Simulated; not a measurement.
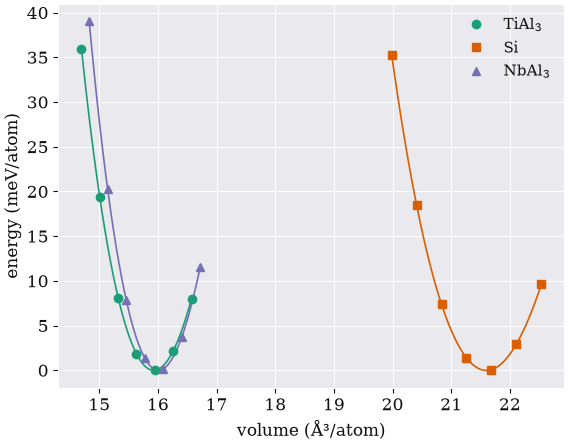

The plot gives the computed energy against volume, with one curve for each compound, for NbAl₃, Si and TiAl₃ (all in space group I4/mmm (No. 139)).

Calculation: all-electron LAPW DFT, no spin polarisation; energies at scaled volumes of the given cell, shape and fractions fixed, counted from the fit's minimum, third-order Birch-Murnaghan fit. Level: PBE.

- occupations: Fermi–Dirac
- smearing width: 0.05 eV
- potentials: all electron LAPW, scalar relativistic

Settings that differ: TiAl3: k mesh 10×10×10; Si: k mesh 8×8×8; NbAl3: k mesh 10×10×10.

> Order the curves by fitted equilibrium volume, smallest first.

TiAl₃ 15.929, NbAl₃ 16.009, Si 21.600 Å³/atom.

> Order the curves by fitted bulk modulus, smallest first.

Si 81.9, TiAl₃ 105.6, NbAl₃ 126.2 GPa.

Keep in mind: the atomic fractions, and in a volume scan the shape, are frozen while scaling, which makes layered, chain and framework solids too stiff.

Timing: 3 timed runs behind this (PBE equation of state; inputs of 4 atoms) took 98 s to 3.2 min of wall time each, on 2 threads of Arm Neoverse V1 or Arm Neoverse V2. The hosts were shared, and the program was a development build.
